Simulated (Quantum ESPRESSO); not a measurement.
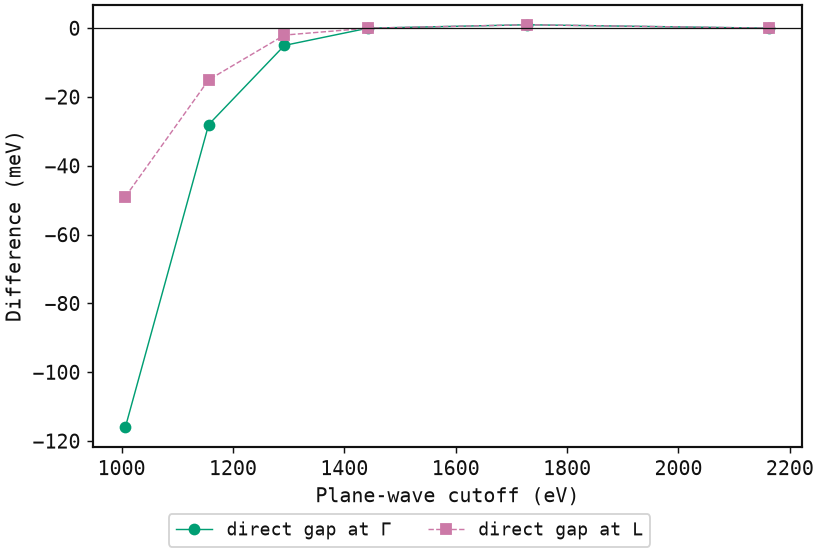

Gaps of zincblende GaAs, space group F-43m (No. 216), 2 atoms in the primitive cell (cubic a = 5.654 Å) as the plane-wave cutoff is raised, all else fixed. The plot shows differences from the last run. Method: LDA, PseudoDojo 0.4.1 SR LDA stringent, no spin polarisation, no spin-orbit coupling, 8×8×8 k mesh, Gaussian smearing of 0.05 eV (Quantum ESPRESSO 7.5).

Which plane-wave cutoff is enough for 10 meV?

The direct gap at Γ starts −116 meV from the last run and stays within 10 meV of it from 1293 eV on. The direct gap at L starts −49 meV from the last run and stays within 10 meV of it from 1293 eV on.

| plane-wave cutoff | direct gap at Γ (eV) | direct gap at L (eV) |
| --- | --- | --- |
| 1007 eV | 0.164 | 1.940 |
| 1156 eV | 0.252 | 1.974 |
| 1293 eV | 0.275 | 1.987 |
| 1442 eV | 0.280 | 1.989 |
| 1728 eV | 0.281 | 1.990 |
| 2163 eV | 0.280 | 1.989 |

Spin-orbit coupling is left out, which matters for As. LDA, GGA and most meta-GGA functionals understate gaps.

Timing: 6 timed runs behind this (LDA single point; inputs of 2 atoms) needed 48 to 99 s of wall time each (median 62 s), on one thread of Arm Neoverse V2. Launch command: `OMP_NUM_THREADS=1 pw.x -in pw.in > pw.out`. The hosts were shared with other jobs, which can slow a run.
